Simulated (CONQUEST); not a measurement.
## Energy of PbSe along an even scaling of the cell

System: PbSe (Fm-3m, 4 atoms in the cell).
Method: Kohn-Sham DFT of a periodic cell, LDA, PseudoDojo NC LDA, no spin polarisation (CONQUEST 1.3).

The 7 runs differ only in the geometry, by an even scaling of the cell at fixed fractional positions. The structure derives from an entry of the Crystallography Open Database.

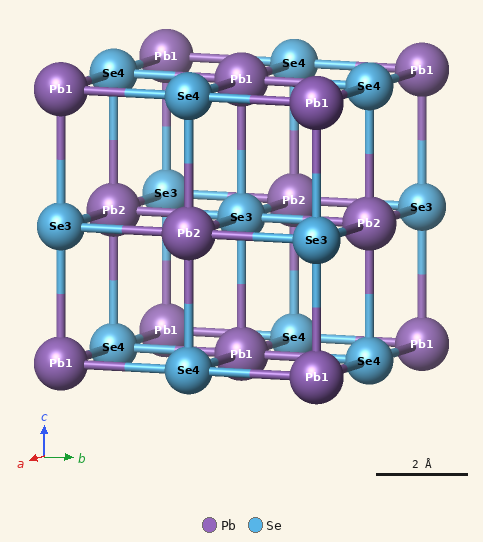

Figure 1. The structure of run 4 (ball-and-stick view of the cell 2 times as large as that of the calculation, set on its symmetry axes, seen slightly off an axis; atoms are numbered from 1 in the order of the input).

### Input of run 4
```
IO.Title PbSe
IO.Coordinates coords.dat
IO.FractionalAtomicCoords T
IO.Iprint 2
IO.Iprint_init 1
General.NumberOfSpecies 2
General.PseudopotentialType hamann
AtomMove.TypeOfRun static
AtomMove.FullStress T
Grid.PointsAlongX 48
Grid.PointsAlongY 48
Grid.PointsAlongZ 60
DM.SolutionMethod diagon
Diag.MPMesh T
Diag.GammaCentred T
Diag.MPMeshX 6
Diag.MPMeshY 6
Diag.MPMeshZ 5
Diag.kT 0.00183747
minE.SCTolerance 1e-6
SC.MaxIters 100
IO.AtomChargeOutput T
%block ChemicalSpeciesLabel
1 207.200 Pb
2 78.960 Se
%endblock
```

Command:
```bash
Conquest
```

Lattice vectors (Å) and fractional positions of run 4:
```
   4.328413    0.000000    0.000000
   0.000000    4.328413    0.000000
   0.000000    0.000000    6.121300
Pb  0.000000  0.000000  0.000000
Pb  0.500000  0.500000  0.500000
Se  0.000000  0.000000  0.500000
Se  0.500000  0.500000  0.000000
```

Run 6 has the same physical settings and fractional positions; its lattice vectors (Å) are:
```
   4.385372    0.000000    0.000000
   0.000000    4.385372    0.000000
   0.000000    0.000000    6.201853
```

### Results, with one run withheld

```csv
run,volume per atom (Å³),"free energy per atom, from the lowest run given (meV)",pressure (GPa),gap on the mesh (eV)
1,26.951,5.60,2.10,0.58
2,27.524,0.43,0.81,0.63
3,28.097,0.00,−0.53,0.68
4,28.671,4.02,−1.61,0.72
5,29.244,11.28,−2.44,0.76
6,29.818,?,?,?
7,30.391,35.80,−4.26,0.83
```

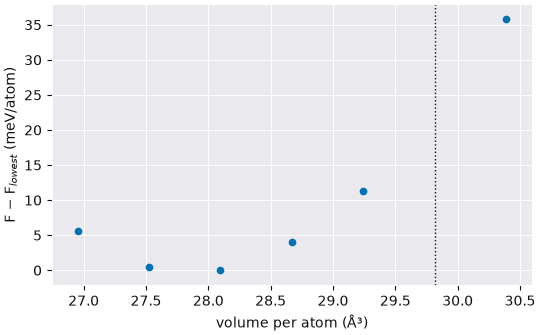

Figure 2. Free energy per atom of the runs given; the dotted line marks run 6.

Estimate the energy of run 6 from the others.

A cubic polynomial in V^(−2/3) (the Birch–Murnaghan form), fitted to the 6 runs given, misses them by at most 0.15 meV per atom. With x = V^(−2/3) − 0.10732 Å⁻², it reads F = 1.8897 − 2934 x + 9.6761e+05 x² + 5.0066e+06 x³ (meV per atom). At run 6 it gives 22.15 meV per atom, and the run itself gives 21.81. The slope of the fit gives a pressure −dF/dV of −3.43 GPa there, and the run prints −3.48 GPa. The two needn't agree exactly: the fit is approximate, and the printed stress carries an error of its own. The fit has its minimum at 27.858 Å³ per atom, where V d²F/dV² gives 59.9 GPa: the bulk modulus at this level, since symmetry fixes the shape and the positions. The gap on the mesh goes, without turning, from 0.58 eV in run 1 to 0.83 eV in run 7; run 6 has 0.80 eV. These are gaps of this functional on this mesh, which can miss the band edges; they aren't the measured gap.

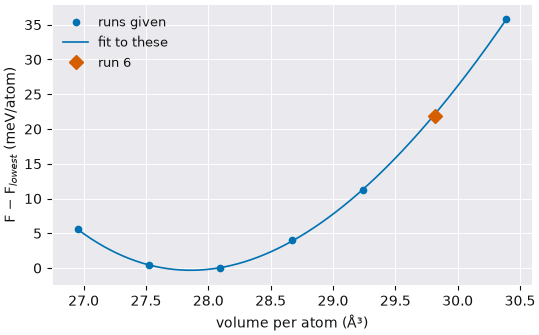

Figure 3. The fit and the withheld run.

### Some lines of the output (run 6)
```
[...]
          DFT Total Energy                 :      -382.909813945485325 Ha
          Free Energy (E-TS)               :      -382.914061914343449 Ha
          DFT Total Energy                 :      -382.913732095550586 Ha
          Free Energy (E-TS)               :      -382.913819318279138 Ha
          DFT Total Energy                 :      -382.913808503769985 Ha
          Free Energy (E-TS)               :      -382.913813484761931 Ha
          DFT Total Energy                 :      -382.913812234154932 Ha
          Free Energy (E-TS)               :      -382.913813726655974 Ha
          DFT Total Energy                 :      -382.913812465866044 Ha
          Free Energy (E-TS)               :      -382.913813518342010 Ha
          DFT Total Energy                 :      -382.913812500001882 Ha
      | Free Energy as E-TS      =      -382.913813518342010 Ha
      |* DFT total energy        =      -382.913812500001882 Ha
    force: Average pressure:     -3.48436969 GPa
```

Notes: Spin–orbit coupling is left out, which matters for Pb. With a small basis of atomic orbitals these values can differ much from converged plane-wave results.

Cost: 7 timed runs behind this (LDA equation of state) needed 56 to 62 s of wall time each (median 57 s), on one thread of Intel Xeon Platinum 8375C (Ice Lake). The hosts were shared, so the times are rough.
